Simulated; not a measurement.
**GaSb: geometry relaxation (part 3 of 3)**

GaSb (12 atoms in the cell); DFT PBE, scalar-relativistic, plane waves, PAW; cutoff 420 eV, 1×1×8 k-mesh, Gaussian smearing of 0.05 eV, collinear spins. The structure derives from a Materials Project entry. The run did not end well. It belongs to a series of runs on one base structure; here: wire along [0 0 1], 12 atoms a period.

Geometry of the input (Å; fractional positions):
```
15.6000  0.0000  0.0000
0.0000  15.6000  0.0000
0.0000  0.0000  7.2162
Ga 0.2894  0.4595  0.5004
Ga 0.5702  0.4595  0.5004
Ga 0.4298  0.7026  0.5004
Ga 0.5702  0.2974  0.0004
Ga 0.4298  0.5405  0.0004
Ga 0.7106  0.5405  0.0004
Sb 0.2894  0.4595  0.8745
Sb 0.5702  0.4595  0.8745
Sb 0.4298  0.7026  0.8745
Sb 0.5702  0.2974  0.3745
Sb 0.4298  0.5405  0.3745
Sb 0.7106  0.5405  0.3745
```

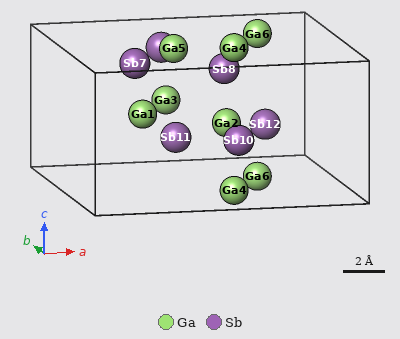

Fig. 1: The geometry at step 3 of the log (spheres-only view of the cell of the calculation, with the vacuum cut short, seen slightly off an axis; atoms are numbered from 1 in the order of the input).

**Output, continued**
```
--- Per-component energies (eV) ---
  E_band       = -3180.965777
  E_kinetic    = 1916.471807
  E_local      = -73672.020345  (includes V_loc(G=0)·N_el)
  E_nonlocal   = 4707.710221
  E_hartree    = 35090.298728
  E_xc         = -1233.553023
  E_vxc        = -907.547676  (∫ρ·V_xc dr)
  E_paw        = -39368.300065  (= ΣΔE_a)
  E_vpaw       = -5406.176286  (= ΣTr[D̂ρ^β])
  E_aug_tail   = -0.000815  (compensation charges beyond the density's cutoff)
  E_ewald      = 10960.303136
  E_smearing   = -0.000000  (= −TS)
  E_closure    = 0.000000  (closes the sum)
  Σ components = -61599.090356   (vs F -61599.090356, Δ=0.00e0)
--- Forces (eV/Å), atoms counted from 1 ---
  atom   1  Ga     0.15711665     0.11793564    -0.09814481
  atom   2  Ga     0.13065907    -0.07265971     0.12162777
  atom   3  Ga    -0.02320219    -0.19418265    -0.11011265
  atom   4  Ga     0.02320219     0.19418265    -0.11011265
  atom   5  Ga    -0.13065907     0.07265971     0.12162777
  atom   6  Ga    -0.15711665    -0.11793564    -0.09814481
  atom   7  Sb     0.15820078    -0.06395894    -0.08186958
  atom   8  Sb    -0.00108258     0.00275477     0.24051478
  atom   9  Sb     0.13418591    -0.09972333    -0.07201154
  atom  10  Sb    -0.13418591     0.09972333    -0.07201154
  atom  11  Sb     0.00108258    -0.00275477     0.24051478
  atom  12  Sb    -0.15820078     0.06395894    -0.08186958
  max |Σ_I F_I| component: 7.96e-6 eV/Å
--- Stress (GPa, compression-positive) ---
       -0.181710       0.017686       0.000000
        0.017686      -0.157212       0.000000
        0.000000       0.000000      -0.404439
  P = ⅓ Tr σ = -0.2478 GPa (-2.478 kbar)
--- Band table (eV; the first three rows and the last of 10) ---
  k-point 0 ↑: bands = ["-31.1818", "-31.1813", "-31.1727", "-31.1717", "-31.1260", "-31.1260", "-31.1169", "-31.1160", "-31.1071", "-31.1047", "-30.5083", "-30.5083", "-30.5078", "-30.5078", "-30.4798", "-30.4798", "-30.4796", "-30.4796", "-30.3510", "-30.3510", "-30.3510", "-30.3510", "-30.3193", "-30.3193", "-30.3191", "-30.3191", "-30.2988", "-30.2988", "-30.2984", "-30.2984", "-17.3746", "-17.3737", "-17.3608", "-17.3608", "-17.3515", "-17.3511", "-17.3440", "-17.3439", "-17.3428", "-17.3422", "-17.3337", "-17.3337", "-17.3169", "-17.3168", "-17.2825", "-17.2823", "-17.2539", "-17.2539", "-17.2463", "-17.2459", "-17.1247", "-17.1136", "-17.0838", "-17.0804", "-17.0442", "-17.0432", "-17.0295", "-17.0278", "-17.0204", "-17.0200", "-12.5954", "-11.8228", "-11.0724", "-11.0293", "-10.9789", "-10.7852", "-7.9359", "-7.7340", "-7.4408", "-7.0576", "-7.0122", "-6.5742", "-4.8747", "-4.6502", "-4.4351", "-4.2680", "-3.7648", "-3.6801", "-3.6713", "-3.5215", "-2.8591", "-2.7535", "-2.5576", "-2.2557", "-1.6463", "-1.6460", "-0.7064", "-0.5697", "-0.5573", "-0.4484", "-0.1260", "-0.1208", "0.5082", "0.8366", "0.9263", "0.9406", "0.9814", "1.2162", "1.5906", "1.9337", "1.9415", "2.1177", "2.1596"]
  k-point 1 ↑: bands = ["-31.1818", "-31.1813", "-31.1727", "-31.1717", "-31.1260", "-31.1260", "-31.1169", "-31.1160", "-31.1070", "-31.1048", "-30.5083", "-30.5083", "-30.5078", "-30.5078", "-30.4798", "-30.4798", "-30.4796", "-30.4796", "-30.3510", "-30.3510", "-30.3510", "-30.3510", "-30.3193", "-30.3193", "-30.3191", "-30.3191", "-30.2988", "-30.2988", "-30.2984", "-30.2984", "-17.3749", "-17.3740", "-17.3608", "-17.3607", "-17.3515", "-17.3511", "-17.3439", "-17.3439", "-17.3427", "-17.3422", "-17.3337", "-17.3337", "-17.3169", "-17.3168", "-17.2824", "-17.2823", "-17.2539", "-17.2539", "-17.2463", "-17.2459", "-17.1238", "-17.1135", "-17.0837", "-17.0806", "-17.0442", "-17.0433", "-17.0294", "-17.0279", "-17.0203", "-17.0200", "-12.5579", "-11.7950", "-11.1678", "-11.0232", "-10.9764", "-10.8350", "-7.8805", "-7.7762", "-7.3627", "-7.1053", "-7.0676", "-6.4672", "-4.8362", "-4.5887", "-4.3737", "-4.3449", "-3.7391", "-3.6520", "-3.6243", "-3.5834", "-2.8232", "-2.6541", "-2.5379", "-2.2613", "-1.6374", "-1.5367", "-0.7631", "-0.7397", "-0.6530", "-0.6224", "-0.0464", "0.1646", "0.1844", "0.5449", "0.7621", "0.9084", "1.0205", "1.0289", "1.5088", "1.8073", "1.9861", "2.2262", "2.3331"]
  k-point 2 ↑: bands = ["-31.1817", "-31.1814", "-31.1726", "-31.1718", "-31.1260", "-31.1260", "-31.1168", "-31.1161", "-31.1067", "-31.1050", "-30.5083", "-30.5083", "-30.5078", "-30.5078", "-30.4798", "-30.4798", "-30.4796", "-30.4796", "-30.3510", "-30.3510", "-30.3510", "-30.3509", "-30.3193", "-30.3193", "-30.3191", "-30.3191", "-30.2988", "-30.2988", "-30.2984", "-30.2984", "-17.3755", "-17.3749", "-17.3606", "-17.3606", "-17.3515", "-17.3512", "-17.3439", "-17.3439", "-17.3426", "-17.3421", "-17.3337", "-17.3337", "-17.3168", "-17.3167", "-17.2823", "-17.2822", "-17.2539", "-17.2539", "-17.2463", "-17.2460", "-17.1215", "-17.1135", "-17.0834", "-17.0810", "-17.0443", "-17.0436", "-17.0293", "-17.0281", "-17.0203", "-17.0201", "-12.4467", "-11.7221", "-11.3945", "-11.0073", "-10.9722", "-10.9692", "-7.8395", "-7.8171", "-7.2120", "-7.1896", "-7.0983", "-6.2823", "-4.7011", "-4.4899", "-4.4411", "-4.1674", "-3.8490", "-3.6476", "-3.5633", "-3.4885", "-2.7055", "-2.5257", "-2.4841", "-2.2818", "-1.5675", "-1.4270", "-1.0093", "-0.8441", "-0.8132", "-0.8080", "-0.4283", "-0.2245", "0.4188", "0.4724", "0.5860", "0.6066", "0.8743", "0.9882", "1.6017", "1.9349", "2.0883", "2.3188", "2.3330"]
  k-point 4 ↓: bands = ["-31.1815", "-31.1815", "-31.1722", "-31.1722", "-31.1260", "-31.1260", "-31.1165", "-31.1165", "-31.1058", "-31.1058", "-30.5083", "-30.5083", "-30.5078", "-30.5078", "-30.4798", "-30.4798", "-30.4796", "-30.4796", "-30.3510", "-30.3510", "-30.3509", "-30.3509", "-30.3193", "-30.3193", "-30.3191", "-30.3191", "-30.2988", "-30.2988", "-30.2984", "-30.2984", "-17.3762", "-17.3762", "-17.3605", "-17.3605", "-17.3513", "-17.3513", "-17.3439", "-17.3439", "-17.3422", "-17.3422", "-17.3337", "-17.3337", "-17.3167", "-17.3167", "-17.2821", "-17.2821", "-17.2539", "-17.2539", "-17.2461", "-17.2461", "-17.1159", "-17.1159", "-17.0823", "-17.0823", "-17.0441", "-17.0441", "-17.0287", "-17.0287", "-17.0202", "-17.0202", "-12.0275", "-12.0275", "-11.3516", "-11.3516", "-10.9739", "-10.9739", "-7.8424", "-7.8424", "-7.3442", "-7.3442", "-6.4046", "-6.4046", "-4.3472", "-4.3472", "-4.1354", "-4.1354", "-3.9366", "-3.9366", "-3.3577", "-3.3577", "-2.4666", "-2.4666", "-2.3603", "-2.3603", "-1.8815", "-1.8815", "-1.0104", "-1.0104", "-0.9167", "-0.9167", "-0.4141", "-0.4141", "0.3308", "0.3308", "0.4822", "0.4822", "0.7171", "0.7171", "1.9332", "1.9332", "2.2423", "2.2423", "2.2858"]
End of that report.
Error: SIGTERM received: cancelled by the caller after 9 completed SCF iterations
```

**Trajectory as extended XYZ (Å, eV, eV/Å), 5 frames, from step=1 to step=5**
```
12
Lattice="15.6000 0.0000 0.0000 0.0000 15.6000 0.0000 0.0000 0.0000 7.2162" Properties=species:S:1:pos:R:3:forces:R:3 step=1 energy=-61596.58286 pressure_GPa=-0.13
Ga    4.5151    7.1678    3.6107    0.2170   0.0722   0.4077
Ga    8.8950    7.1678    3.6107    0.2251  -0.1282  -0.4206
Ga    6.7050   10.9609    3.6107    0.0477  -0.2307   0.4104
Ga    8.8950    4.6391    0.0026   -0.0477   0.2307   0.4104
Ga    6.7050    8.4322    0.0026   -0.2251   0.1282  -0.4206
Ga   11.0849    8.4322    0.0026   -0.2170  -0.0722   0.4077
Sb    4.5151    7.1678    6.3109   -0.1097  -0.0130   0.1198
Sb    8.8950    7.1678    6.3109    0.0293  -0.0207  -0.6371
Sb    6.7050   10.9609    6.3109   -0.0433   0.1024   0.1198
Sb    8.8950    4.6391    2.7028    0.0433  -0.1024   0.1198
Sb    6.7050    8.4322    2.7028   -0.0293   0.0207  -0.6371
Sb   11.0849    8.4322    2.7028    0.1097   0.0130   0.1198
12
Lattice="15.6000 0.0000 0.0000 0.0000 15.6000 0.0000 0.0000 0.0000 7.1841" Properties=species:S:1:pos:R:3:forces:R:3 step=2 energy=-61597.34458 pressure_GPa=-0.15
Ga    4.6168    7.2034    3.6995    0.3607   0.1185   0.4198
Ga    8.9374    7.1438    3.4201    0.1229  -0.0707  -0.5960
Ga    6.7259   10.8535    3.7008    0.0781  -0.3776   0.4256
Ga    8.8741    4.7465    0.1088   -0.0781   0.3776   0.4256
Ga    6.6626    8.4562   -0.1720   -0.1229   0.0707  -0.5960
Ga   10.9832    8.3966    0.1075   -0.3607  -0.1185   0.4198
Sb    4.4326    7.1474    6.3624   -0.1593   0.0123  -0.0906
Sb    8.8782    7.1775    6.0860    0.1307  -0.0779  -0.0646
Sb    6.6817   11.0424    6.3633   -0.0891   0.1323  -0.0941
Sb    8.9183    4.5576    2.7712    0.0891  -0.1323  -0.0941
Sb    6.7218    8.4225    2.4940   -0.1307   0.0779  -0.0646
Sb   11.1674    8.4526    2.7703    0.1593  -0.0123  -0.0906
12
Lattice="15.6000 0.0000 0.0000 0.0000 15.6000 0.0000 0.0000 0.0000 7.1665" Properties=species:S:1:pos:R:3:forces:R:3 step=3 energy=-61597.97674 pressure_GPa=-0.24
Ga    4.7525    7.2325    3.8104    0.3240   0.1263   0.3865
Ga    8.9793    7.1195    3.2212    0.2725  -0.1583  -0.5342
Ga    6.7687   10.7193    3.8133    0.0527  -0.3445   0.3889
Ga    8.8313    4.8807    0.2300   -0.0527   0.3445   0.3889
Ga    6.6207    8.4805   -0.3620   -0.2725   0.1583  -0.5342
Ga   10.8475    8.3675    0.2272   -0.3240  -0.1263   0.3865
Sb    4.3356    7.1547    6.3909    0.0043  -0.1149  -0.1814
Sb    8.8768    7.1784    5.9320    0.1551  -0.0894   0.1254
Sb    6.6276   11.1232    6.3919    0.1027   0.0520  -0.1852
Sb    8.9724    4.4768    2.8087   -0.1027  -0.0520  -0.1852
Sb    6.7232    8.4216    2.3488   -0.1551   0.0894   0.1254
Sb   11.2644    8.4453    2.8076   -0.0043   0.1149  -0.1814
12
Lattice="15.6000 0.0000 0.0000 0.0000 15.6000 0.0000 0.0000 0.0000 7.1152" Properties=species:S:1:pos:R:3:forces:R:3 step=4 energy=-61598.62816 pressure_GPa=-0.33
Ga    4.8850    7.2548    3.8885    0.2427   0.2535   0.4538
Ga    9.0526    7.0770    3.0228    0.3194  -0.1863  -0.3317
Ga    6.8157   10.5928    3.8913   -0.0981  -0.3315   0.4462
Ga    8.7843    5.0072    0.3337    0.0981   0.3315   0.4462
Ga    6.5474    8.5230   -0.5347   -0.3194   0.1863  -0.3317
Ga   10.7150    8.3452    0.3309   -0.2427  -0.2535   0.4538
Sb    4.2951    7.0818    6.3666    0.1276  -0.2853  -0.3351
Sb    8.8765    7.1787    5.8121    0.0786  -0.0416   0.0972
Sb    6.6711   11.1945    6.3666    0.3096   0.0316  -0.3305
Sb    8.9289    4.4055    2.8090   -0.3096  -0.0316  -0.3305
Sb    6.7235    8.4213    2.2546   -0.0786   0.0416   0.0972
Sb   11.3049    8.5182    2.8091   -0.1276   0.2853  -0.3351
12
Lattice="15.6000 0.0000 0.0000 0.0000 15.6000 0.0000 0.0000 0.0000 7.0457" Properties=species:S:1:pos:R:3:forces:R:3 step=5 energy=-61599.09036 pressure_GPa=-0.24
Ga    5.0154    7.3286    3.9562    0.1571   0.1179  -0.0981
Ga    9.1516    7.0195    2.8370    0.1307  -0.0727   0.1216
Ga    6.8167   10.4442    3.9578   -0.0232  -0.1942  -0.1101
Ga    8.7833    5.1558    0.4349    0.0232   0.1942  -0.1101
Ga    6.4484    8.5805   -0.6858   -0.1307   0.0727   0.1216
Ga   10.5846    8.2714    0.4334   -0.1571  -0.1179  -0.0981
Sb    4.2877    6.9529    6.3059    0.1582  -0.0640  -0.0819
Sb    8.8600    7.1884    5.6999   -0.0011   0.0028   0.2405
Sb    6.7790   11.2653    6.3046    0.1342  -0.0997  -0.0720
Sb    8.8210    4.3347    2.7817   -0.1342   0.0997  -0.0720
Sb    6.7400    8.4116    2.1770    0.0011  -0.0028   0.2405
Sb   11.3123    8.6471    2.7830   -0.1582   0.0640  -0.0819
```

**Outcome**

| quantity | value |
| --- | --- |
| outcome | stopped at the time limit |
| wall time | 10 min (CPU time 39 min) |
| peak memory | 4.3 GiB |

**What went wrong**

The run was cut off by its time limit, so the output is incomplete. The program warns: starting moments were lost or changed.

Hardware used: 4 threads of AMD EPYC 7R43 (Zen 3). The host was shared, and the program was a development build.
